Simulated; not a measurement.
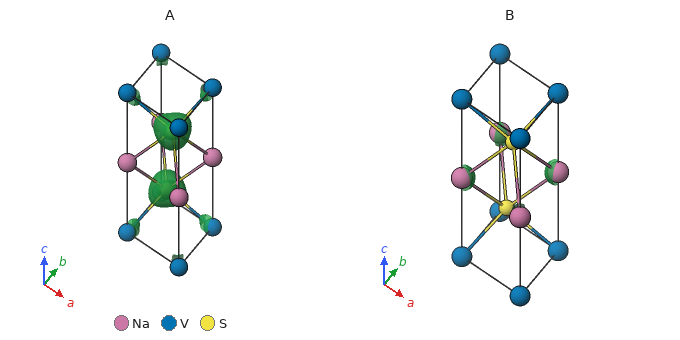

NaVS2: densities of the states in two energy windows, as isosurfaces (each at a level of its own) in the conventional cell.

Space group P-3m1; not relaxed (largest force 0.4 eV/Å); the calculation finds a residual pressure of about −6 GPa at this fixed cell; spin-polarised. Net moment 2.0 μB in the 4-atom cell of the calculation; other magnetic orders weren't tried. The cell comes from a database of computed structures, not from a measurement.

All numbers below come from an electronic-structure code, DFT LDA, scalar-relativistic, plane waves, PAW.

Core electrons are frozen (PAW), so the fields are smoothed inside the atomic spheres.

```
Na V S
1.0
     3.54919    0.00000    0.00000
    -1.77460    3.07369    0.00000
     0.00000    0.00000    6.68805
Na V S
1 1 2
Direct
  0.00000 0.00000 0.50000
  0.00000 0.00000 0.00000
  0.66667 0.33333 0.79796
  0.33333 0.66667 0.20204
```

Q: Match the panels to the energy ranges (zero at the Fermi level): −24.13 to −24.00 eV and −3.9 to −1.9 eV.

A: Panel A: −3.9 to −1.9 eV, the middle third of the occupied valence band, mainly S 3p (80 %) and V 3d (20 %).
Panel B: −24.13 to −24.00 eV, a separate group of bands (semicore or deep states), mainly Na 2p (over 95 %).
The characters are Löwdin shares on a minimal set of atomic orbitals.

Run time: 7.3 s on 2 threads of Arm Neoverse N1 (shared host), peak memory 0.4 GiB.
